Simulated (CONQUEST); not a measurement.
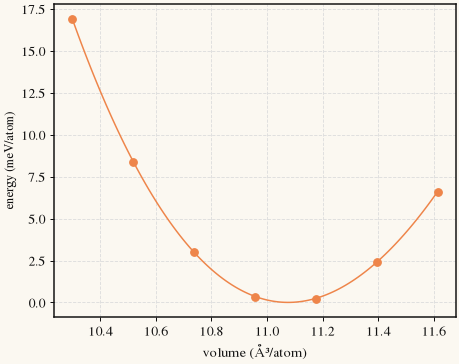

Plotted: energy against volume.

How it was computed, with CONQUEST 1.3: DFT in numerical atomic orbitals with pseudopotentials, no spin polarisation; energies at scaled volumes of the given cell, shape and fractions fixed, counted from the fit's minimum, third-order Birch-Murnaghan fit. Level: PBEsol.

Q: For which of these solids was it computed?
A. CuI, P-3m1 (No. 164)
B. YC₂, I4/mmm (No. 139)
C. CaH₂O₂, P-3m1 (No. 164)
D. GaP, F-43m (No. 216)

A: C, CaH₂O₂: energy from 0.23 meV/atom to 16.92 meV/atom, V0 11.08 Å³/atom, B0 87.8 GPa. The others give: YC₂, energy from 0.11 meV/atom to 25.92 meV/atom, V0 13.86 Å³/atom, B0 151 GPa; GaP, energy from 0.03 meV/atom to 24.98 meV/atom, V0 20.34 Å³/atom, B0 86 GPa; CuI, energy from 0.31 meV/atom to 16.84 meV/atom, V0 27.35 Å³/atom, B0 46.2 GPa.

For CaH₂O₂, limits of the calculation: shape and atomic fractions are frozen while scaling, which makes layered, chain and framework solids too stiff.

For CuI, limits of the calculation: shape and atomic fractions are frozen while scaling, which makes layered, chain and framework solids too stiff.

For YC₂, limits of the calculation: shape and atomic fractions are frozen while scaling, which makes layered, chain and framework solids too stiff.

Run times: 4 timed runs behind this (PBEsol equation of state) took 9.5 to 62 min of wall time each, on one thread of various Intel Xeon processors. The hosts were shared with other jobs, which can slow a run.
